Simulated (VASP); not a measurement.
## MoTe₂: geometry relaxation (part 7 of 7)

The same run, continued: MoTe₂ (P-3m1, 12 atoms in the cell); Kohn-Sham DFT of a periodic cell, PBEsol, VASP PAW PBE potentials, recommended (VASP 6.6.1); cutoff 600 eV, 9×9×1 k-mesh, Gaussian smearing of 0.02 eV. The structure derives from a Materials Project entry. The run did not end well.

Geometry of the input (Å; fractional positions):
```
3.5614  0.0000  0.0000
-1.7807  3.0842  0.0000
0.0000  0.0000  38.9903
Te 0.3333  0.6667  0.8599
Te 0.3333  0.6667  0.2364
Te 0.6667  0.3333  0.6718
Te 0.6667  0.3333  0.0482
Te 0.6667  0.3333  0.7636
Te 0.6667  0.3333  0.1401
Te 0.3333  0.6667  0.9518
Te 0.3333  0.6667  0.3282
Mo 0.3333  0.6667  0.7177
Mo 0.3333  0.6667  0.0941
Mo 0.6667  0.3333  0.9059
Mo 0.6667  0.3333  0.2823
```

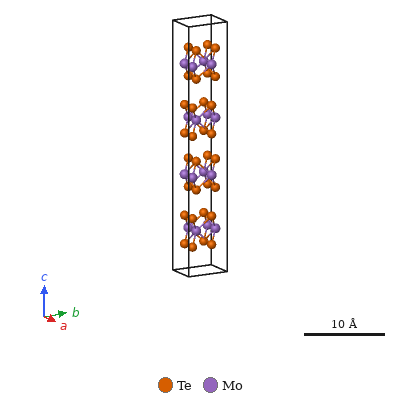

Figure 1. The geometry at step 21 of the log (ball-and-stick view of the 2 × 2 repeat of the cell, with the vacuum cut short, seen slightly off an axis).

Trajectory as extended XYZ, continued
```
12
Lattice="3.4931 0.0000 0.0000 -1.7465 3.0251 -0.0000 0.0000 0.0000 37.3031" Properties=species:S:1:pos:R:3:forces:R:3 step=16 energy=-78.71506
Te    0.0000    2.0167   31.9845    0.0000   0.0000  -0.0093
Te    0.0000    2.0167    8.6971    0.0000   0.0000   0.0059
Te    1.7465    1.0084   24.9929    0.0000   0.0000   0.0043
Te    1.7465    1.0084    1.7042    0.0000   0.0000  -0.0092
Te    1.7465    1.0084   28.6060    0.0000   0.0000  -0.0059
Te    1.7465    1.0084    5.3186    0.0000   0.0000   0.0093
Te    0.0000    2.0167   35.5989    0.0000   0.0000   0.0092
Te    0.0000    2.0167   12.3102    0.0000   0.0000  -0.0043
Mo    0.0000    2.0167   26.7969    0.0000   0.0000   0.0000
Mo    0.0000    2.0167    3.5116    0.0000   0.0000  -0.0069
Mo    1.7465    1.0084   33.7915    0.0000   0.0000   0.0069
Mo    1.7465    1.0084   10.5062    0.0000   0.0000   0.0000
12
Lattice="3.4932 0.0000 0.0000 -1.7466 3.0252 -0.0000 0.0000 0.0000 37.2989" Properties=species:S:1:pos:R:3:forces:R:3 step=17 energy=-78.71508
Te    0.0000    2.0168   31.9807    0.0000   0.0000  -0.0072
Te    0.0000    2.0168    8.6962    0.0000   0.0000   0.0022
Te    1.7466    1.0084   24.9902    0.0000   0.0000   0.0005
Te    1.7466    1.0084    1.7037    0.0000   0.0000  -0.0075
Te    1.7466    1.0084   28.6027    0.0000   0.0000  -0.0022
Te    1.7466    1.0084    5.3183    0.0000   0.0000   0.0072
Te    0.0000    2.0168   35.5952    0.0000   0.0000   0.0075
Te    0.0000    2.0168   12.3087    0.0000   0.0000  -0.0005
Mo    0.0000    2.0168   26.7939    0.0000   0.0000  -0.0001
Mo    0.0000    2.0168    3.5112    0.0000   0.0000  -0.0063
Mo    1.7466    1.0084   33.7878    0.0000   0.0000   0.0063
Mo    1.7466    1.0084   10.5050    0.0000   0.0000   0.0001
12
Lattice="3.4935 0.0000 0.0000 -1.7467 3.0254 -0.0000 0.0000 -0.0000 37.2865" Properties=species:S:1:pos:R:3:forces:R:3 step=18 energy=-78.71509
Te    0.0000    2.0169   31.9693    0.0000   0.0000  -0.0011
Te    0.0000    2.0169    8.6937    0.0000   0.0000  -0.0090
Te    1.7467    1.0085   24.9822    0.0000   0.0000  -0.0109
Te    1.7467    1.0085    1.7021    0.0000   0.0000  -0.0024
Te    1.7467    1.0085   28.5928    0.0000   0.0000   0.0090
Te    1.7467    1.0085    5.3172    0.0000   0.0000   0.0011
Te    0.0000    2.0169   35.5844    0.0000   0.0000   0.0024
Te    0.0000    2.0169   12.3043    0.0000   0.0000   0.0109
Mo    0.0000    2.0169   26.7850    0.0000   0.0000  -0.0004
Mo    0.0000    2.0169    3.5098    0.0000   0.0000  -0.0049
Mo    1.7467    1.0085   33.7767    0.0000   0.0000   0.0049
Mo    1.7467    1.0085   10.5015    0.0000   0.0000   0.0004
12
Lattice="3.4934 0.0000 0.0000 -1.7467 3.0254 -0.0000 0.0000 -0.0000 37.2891" Properties=species:S:1:pos:R:3:forces:R:3 step=19 energy=-78.71510
Te    0.0000    2.0169   31.9717    0.0000   0.0000  -0.0024
Te    0.0000    2.0169    8.6942    0.0000   0.0000  -0.0065
Te    1.7467    1.0085   24.9839    0.0000   0.0000  -0.0084
Te    1.7467    1.0085    1.7024    0.0000   0.0000  -0.0035
Te    1.7467    1.0085   28.5949    0.0000   0.0000   0.0065
Te    1.7467    1.0085    5.3174    0.0000   0.0000   0.0024
Te    0.0000    2.0169   35.5867    0.0000   0.0000   0.0035
Te    0.0000    2.0169   12.3053    0.0000   0.0000   0.0084
Mo    0.0000    2.0169   26.7869    0.0000   0.0000  -0.0003
Mo    0.0000    2.0169    3.5101    0.0000   0.0000  -0.0053
Mo    1.7467    1.0085   33.7791    0.0000   0.0000   0.0053
Mo    1.7467    1.0085   10.5023    0.0000   0.0000   0.0003
12
Lattice="3.4935 0.0000 0.0000 -1.7467 3.0255 -0.0000 0.0000 0.0000 37.2879" Properties=species:S:1:pos:R:3:forces:R:3 step=20 energy=-78.71510
Te    0.0000    2.0170   31.9705    0.0000   0.0000   0.0039
Te    0.0000    2.0170    8.6938    0.0000   0.0000  -0.0041
Te    1.7467    1.0085   24.9828    0.0000   0.0000  -0.0054
Te    1.7467    1.0085    1.7020    0.0000   0.0000  -0.0014
Te    1.7467    1.0085   28.5942    0.0000   0.0000   0.0041
Te    1.7467    1.0085    5.3175    0.0000   0.0000  -0.0039
Te    0.0000    2.0170   35.5859    0.0000   0.0000   0.0014
Te    0.0000    2.0170   12.3051    0.0000   0.0000   0.0054
Mo    0.0000    2.0170   26.7860    0.0000   0.0000  -0.0010
Mo    0.0000    2.0170    3.5097    0.0000   0.0000  -0.0008
Mo    1.7467    1.0085   33.7782    0.0000   0.0000   0.0008
Mo    1.7467    1.0085   10.5019    0.0000   0.0000   0.0010
12
Lattice="3.4935 0.0000 0.0000 -1.7468 3.0255 -0.0000 0.0000 0.0000 37.2875" Properties=species:S:1:pos:R:3:forces:R:3 step=21 energy=-78.71511
Te    0.0000    2.0170   31.9700    0.0000   0.0000   0.0061
Te    0.0000    2.0170    8.6936    0.0000   0.0000  -0.0032
Te    1.7468    1.0085   24.9824    0.0000   0.0000  -0.0043
Te    1.7468    1.0085    1.7019    0.0000   0.0000  -0.0005
Te    1.7468    1.0085   28.5939    0.0000   0.0000   0.0032
Te    1.7468    1.0085    5.3175    0.0000   0.0000  -0.0061
Te    0.0000    2.0170   35.5857    0.0000   0.0000   0.0005
Te    0.0000    2.0170   12.3051    0.0000   0.0000   0.0043
Mo    0.0000    2.0170   26.7857    0.0000   0.0000  -0.0012
Mo    0.0000    2.0170    3.5096    0.0000   0.0000   0.0014
Mo    1.7468    1.0085   33.7780    0.0000   0.0000  -0.0014
Mo    1.7468    1.0085   10.5018    0.0000   0.0000   0.0012
12
Lattice="3.4935 0.0000 0.0000 -1.7467 3.0254 -0.0000 0.0000 0.0000 37.2848" Properties=species:S:1:pos:R:3:forces:R:3 step=22 energy=-78.71511
Te    0.0000    2.0170   31.9677    0.0000   0.0000   0.0062
Te    0.0000    2.0170    8.6929    0.0000   0.0000  -0.0032
Te    1.7467    1.0085   24.9805    0.0000   0.0000  -0.0042
Te    1.7467    1.0085    1.7015    0.0000   0.0000  -0.0013
Te    1.7467    1.0085   28.5920    0.0000   0.0000   0.0032
Te    1.7467    1.0085    5.3172    0.0000   0.0000  -0.0062
Te    0.0000    2.0170   35.5833    0.0000   0.0000   0.0013
Te    0.0000    2.0170   12.3044    0.0000   0.0000   0.0042
Mo    0.0000    2.0170   26.7838    0.0000   0.0000  -0.0015
Mo    0.0000    2.0170    3.5092    0.0000   0.0000   0.0015
Mo    1.7467    1.0085   33.7756    0.0000   0.0000  -0.0015
Mo    1.7467    1.0085   10.5011    0.0000   0.0000   0.0015
12
Lattice="3.4933 0.0000 0.0000 -1.7466 3.0253 -0.0000 0.0000 0.0000 37.2768" Properties=species:S:1:pos:R:3:forces:R:3 step=23 energy=-78.71513
Te    0.0000    2.0168   31.9607    0.0000   0.0000   0.0063
Te    0.0000    2.0168    8.6906    0.0000   0.0000  -0.0030
Te    1.7466    1.0084   24.9745    0.0000   0.0000  -0.0040
Te    1.7466    1.0084    1.7006    0.0000   0.0000  -0.0035
Te    1.7466    1.0084   28.5862    0.0000   0.0000   0.0030
Te    1.7466    1.0084    5.3162    0.0000   0.0000  -0.0063
Te    0.0000    2.0168   35.5762    0.0000   0.0000   0.0035
Te    0.0000    2.0168   12.3023    0.0000   0.0000   0.0040
Mo    0.0000    2.0168   26.7779    0.0000   0.0000  -0.0019
Mo    0.0000    2.0168    3.5081    0.0000   0.0000   0.0041
Mo    1.7466    1.0084   33.7687    0.0000   0.0000  -0.0041
Mo    1.7466    1.0084   10.4989    0.0000   0.0000   0.0019
12
Lattice="3.4929 0.0000 0.0000 -1.7465 3.0249 0.0000 0.0000 0.0000 37.2608" Properties=species:S:1:pos:R:3:forces:R:3 step=24 energy=-78.71514
Te    0.0000    2.0166   31.9466    0.0000   0.0000   0.0066
Te    0.0000    2.0166    8.6861    0.0000   0.0000  -0.0025
Te    1.7465    1.0083   24.9627    0.0000   0.0000  -0.0034
Te    1.7465    1.0083    1.6987    0.0000   0.0000  -0.0076
Te    1.7465    1.0083   28.5747    0.0000   0.0000   0.0025
Te    1.7465    1.0083    5.3142    0.0000   0.0000  -0.0066
Te    0.0000    2.0166   35.5621    0.0000   0.0000   0.0076
Te    0.0000    2.0166   12.2981    0.0000   0.0000   0.0034
Mo    0.0000    2.0166   26.7662    0.0000   0.0000  -0.0031
Mo    0.0000    2.0166    3.5059    0.0000   0.0000   0.0087
Mo    1.7465    1.0083   33.7548    0.0000   0.0000  -0.0087
Mo    1.7465    1.0083   10.4945    0.0000   0.0000   0.0031
12
Lattice="3.4930 0.0000 0.0000 -1.7465 3.0250 0.0000 0.0000 0.0000 37.2569" Properties=species:S:1:pos:R:3:forces:R:3 step=25 energy=-78.71515
Te    0.0000    2.0167   31.9433    0.0000   0.0000   0.0053
Te    0.0000    2.0167    8.6849    0.0000   0.0000  -0.0001
Te    1.7465    1.0083   24.9597    0.0000   0.0000  -0.0019
Te    1.7465    1.0083    1.6981    0.0000   0.0000  -0.0048
Te    1.7465    1.0083   28.5719    0.0000   0.0000   0.0001
Te    1.7465    1.0083    5.3136    0.0000   0.0000  -0.0053
Te    0.0000    2.0167   35.5588    0.0000   0.0000   0.0048
Te    0.0000    2.0167   12.2972    0.0000   0.0000   0.0019
Mo    0.0000    2.0167   26.7633    0.0000   0.0000  -0.0024
Mo    0.0000    2.0167    3.5055    0.0000   0.0000   0.0048
Mo    1.7465    1.0083   33.7513    0.0000   0.0000  -0.0048
Mo    1.7465    1.0083   10.4935    0.0000   0.0000   0.0024
12
Lattice="3.4932 0.0000 0.0000 -1.7466 3.0252 0.0000 0.0000 0.0000 37.2451" Properties=species:S:1:pos:R:3:forces:R:3 step=26 energy=-78.71516
Te    0.0000    2.0168   31.9333    0.0000   0.0000   0.0031
Te    0.0000    2.0168    8.6815    0.0000   0.0000   0.0081
Te    1.7466    1.0084   24.9508    0.0000   0.0000   0.0028
Te    1.7466    1.0084    1.6963    0.0000   0.0000   0.0036
Te    1.7466    1.0084   28.5636    0.0000   0.0000  -0.0081
Te    1.7466    1.0084    5.3118    0.0000   0.0000  -0.0031
Te    0.0000    2.0168   35.5489    0.0000   0.0000  -0.0036
Te    0.0000    2.0168   12.2943    0.0000   0.0000  -0.0028
Mo    0.0000    2.0168   26.7546    0.0000   0.0000  -0.0006
Mo    0.0000    2.0168    3.5043    0.0000   0.0000  -0.0106
Mo    1.7466    1.0084   33.7408    0.0000   0.0000   0.0106
Mo    1.7466    1.0084   10.4905    0.0000   0.0000   0.0006
```

Outcome

| quantity | value |
| --- | --- |
| outcome | stopped at the time limit |
| space group (tolerance 0.01 Å) | P-3m1 (164) |
| final volume | 393.58 Å³ |
| final cell | a = 3.493 Å, b = 3.493 Å, c = 37.245 Å, α = 90.00°, β = 90.00°, γ = 120.00° |
| hardware | 1 thread of Intel Xeon @ 2.90GHz (Ice Lake), 64 GiB of memory available, shared host |
| wall time | 3.3 h |
| peak memory | 0.8 GiB |

Diagnosis

The run was cut off by its time limit, so the output is incomplete.
